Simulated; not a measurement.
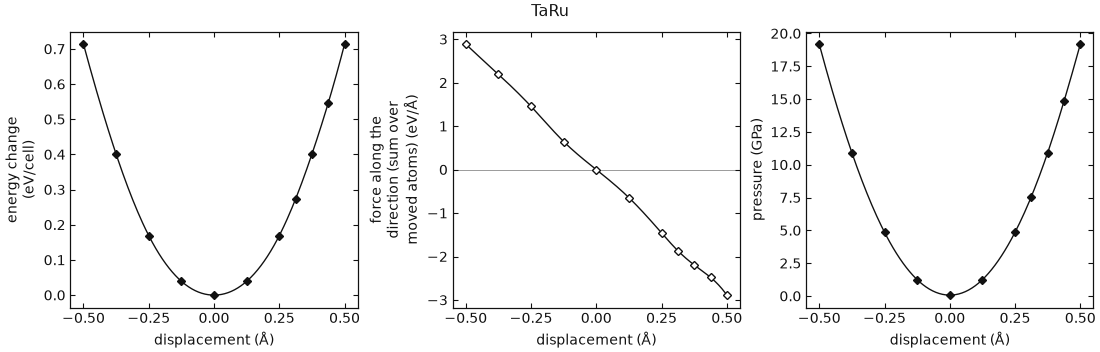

**Figure.** Energy change, force along the direction (sum over moved atoms) and pressure against displacement for TaRu, space group Pm-3m (No. 221).

The points at displacement −0.375, −0.125, 0.25 and 0.5 follow from computed ones by symmetry.

The energy rises on both sides of the starting structure, which is therefore the lowest of these points. The energy change is 0.7136 eV/cell at displacement −0.5000 Å and 0.7136 eV/cell at 0.5000 Å; the lowest computed point is at displacement 0.0000 Å (0.0000 eV/cell), and no other minimum shows. The force along the direction (sum over moved atoms) falls from 2.89 eV/Å at displacement −0.5000 Å to −2.89 eV/Å at 0.5000 Å, and changes sign near 0.00 Å. The pressure goes from 19.2 GPa at displacement −0.5000 Å to 19.2 GPa at 0.5000 Å, not monotonically, with a low of 0.1 GPa at 0.0000 Å.

Method: all atoms of one element of a crystal moved along a line, all else fixed, by plane-wave density functional theory with PAW datasets, free energies less that of the undisturbed cell, pressure positive in compression; scalar-relativistic. Level: PBEsol, no spin polarisation.

wave cutoff 420 eV; k mesh 20×20×20; occupations Gaussian; smearing width 0.15 eV; k shift (0, 0, 0) (mesh steps); start relaxed; moved element Ru; direction (0, 0, 1) (Cartesian unit vector).

The given structure:
```xyz
2
Lattice="3.1398 0.0000 0.0000 0.0000 3.1398 0.0000 0.0000 0.0000 3.1398" Properties=species:S:1:pos:R:3 pbc="T T T"
Ta    1.5699    1.5699    1.5699
Ru    0.0000    0.0000    0.0000
```

Timing: 7 of the runs behind this (PBEsol single point; inputs of 2 atoms) took 6.8 to 30 s of wall time each (median 28 s), on one thread of Intel Xeon Platinum 8488C (Sapphire Rapids). Launch command: `dft run input.yaml --threads 1 --pin off --max-ram 2560MiB --backend cpu --events-out ev --progress --plain --runs-dir out`. The hosts were shared with other jobs. The program was a development build.
